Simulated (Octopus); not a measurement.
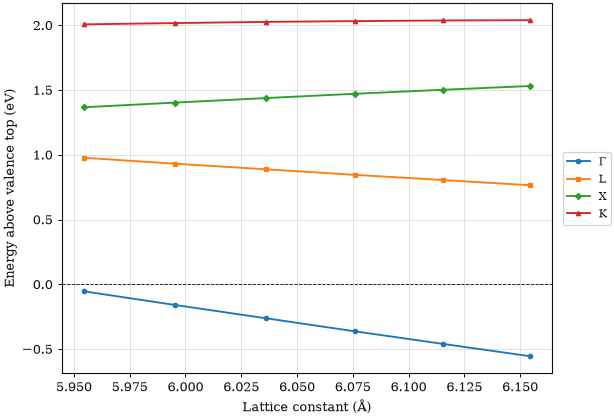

Lowest conduction level at each named k point, counted from the valence-band top at Γ. A negative value at Γ means that the s-like level, then filled, lies under the p-like triplet: the bands are inverted and there is no gap.

System: zincblende InAs, space group F-43m (No. 216), 2 atoms in the primitive cell. The cell is scaled uniformly. Level of theory: PBEsol, pseudodojo_pbesol (PseudoDojo 0.4, PBEsol), no spin polarisation, no spin-orbit coupling, 8×8×8 k mesh, Fermi-Dirac smearing of 0.05 eV; code Octopus.

How does each level move from a = 5.954 Å to a = 6.154 Å?

Answer. Γ falls by 0.50 eV, L falls by 0.22 eV, X rises by 0.16 eV and K rises by 0.03 eV.

What are the deformation potentials dE/d ln V?

Answer. Straight lines against ln V have slopes of −5.1 eV at Γ, −2.1 eV at L, +1.7 eV at X and +0.3 eV at K.

Which of these conduction levels is lowest, and does that change?

Answer. The lowest is the one at Γ, over the whole range.

The values:
```csv
cell,Γ (eV),L (eV),X (eV),K (eV)
a = 5.954 Å,−0.05,0.98,1.37,2.01
a = 5.995 Å,−0.16,0.93,1.40,2.02
a = 6.036 Å,−0.26,0.89,1.44,2.03
a = 6.076 Å,−0.36,0.85,1.47,2.03
a = 6.115 Å,−0.46,0.81,1.50,2.04
a = 6.154 Å,−0.55,0.77,1.53,2.04
```

Spin-orbit coupling is left out, which matters for In and As. Measured InAs has a positive gap at its own volume; this functional understates it.

Cost: 6 timed runs behind this (PBEsol equation of state; inputs of 2 atoms) needed 2.5 to 2.7 min of wall time each (median 2.6 min), on one thread of AMD EPYC 9R45 (Zen 5). Launch command: `OMP_NUM_THREADS=1 octopus > out.log`. The hosts were shared with other jobs, which can slow a run.
